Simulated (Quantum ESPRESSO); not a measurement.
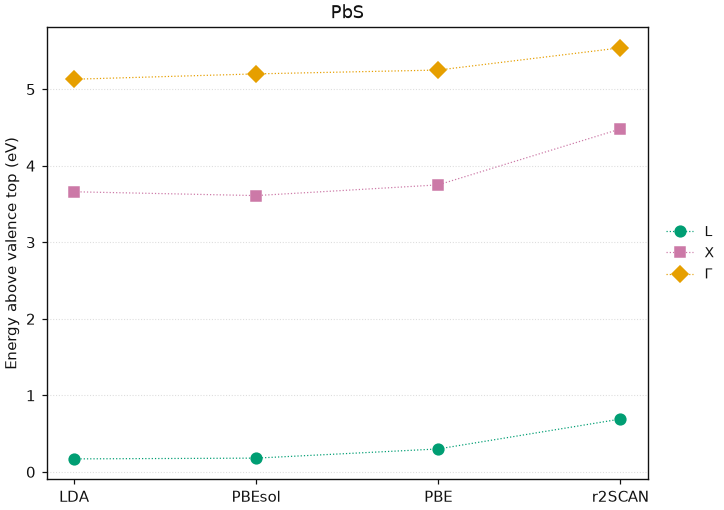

Lowest conduction level at each named k point, counted from the valence-band top at L, by several methods on one cell of rocksalt PbS, space group Fm-3m, 2 atoms in the primitive cell; cubic a = 5.892 Å. All runs are without spin-orbit coupling and carry no moments.

Question: Does r2SCAN shift these levels rigidly from PBE?

Answer: The shifts are +0.39 eV at L, +0.73 eV at X and +0.29 eV at Γ: a spread of 0.44 eV on a mean of 0.47 eV, so one shift doesn't describe them.

Question: How do the methods rank at L?

Answer: From low to high: LDA 0.17, PBEsol 0.18, PBE 0.30, r2SCAN 0.69 eV. Too close to rank are LDA against PBEsol (different potentials).

Question: Do the methods agree on which of these conduction levels is lowest?

Answer: Yes: all put it at L.

| method | program | L (eV) | X (eV) | Γ (eV) |
| --- | --- | --- | --- | --- |
| LDA | Quantum ESPRESSO | 0.17 | 3.66 | 5.13 |
| PBEsol | Quantum ESPRESSO | 0.18 | 3.61 | 5.20 |
| PBE | Quantum ESPRESSO | 0.30 | 3.75 | 5.25 |
| r2SCAN | Quantum ESPRESSO | 0.69 | 4.48 | 5.54 |

Settings. LDA: PseudoDojo 0.4.1 SR LDA standard, 8×8×8 k mesh, 762 eV cutoff, Fermi-Dirac smearing of 0.05 eV (Quantum ESPRESSO). PBEsol: PseudoDojo 0.4.1 SR PBEsol standard, 8×8×8 k mesh, 762 eV cutoff, Fermi-Dirac smearing of 0.05 eV (Quantum ESPRESSO). PBE: SSSP 1.3 efficiency PBE, 8×8×8 k mesh, 748 eV cutoff, Fermi-Dirac smearing of 0.05 eV (Quantum ESPRESSO). r2SCAN: SG15 PBE 1.2, 6×6×6 k mesh, 762 eV cutoff, Fermi-Dirac smearing of 0.05 eV (Quantum ESPRESSO 7.5).

These are four of the 11 methods that were run on this cell. Spin-orbit coupling is left out, which matters for Pb. r2SCAN: the potentials were made for another functional.

Wall times with 2 atoms in the input: PBEsol single point, 20 s on one thread; LDA single point, 21 s on one thread; PBE single point, 46 s on one thread; r2SCAN single point, 67 s on 4 MPI ranks. They ran on various AMD EPYC, Arm Neoverse and Intel Xeon processors. Launch command of the longest: `OMP_NUM_THREADS=1 mpirun -n 4 pw.x -nk 4 -in pw.in > pw.out`. This isn't a like-for-like benchmark. The hosts were shared, so the times are rough.
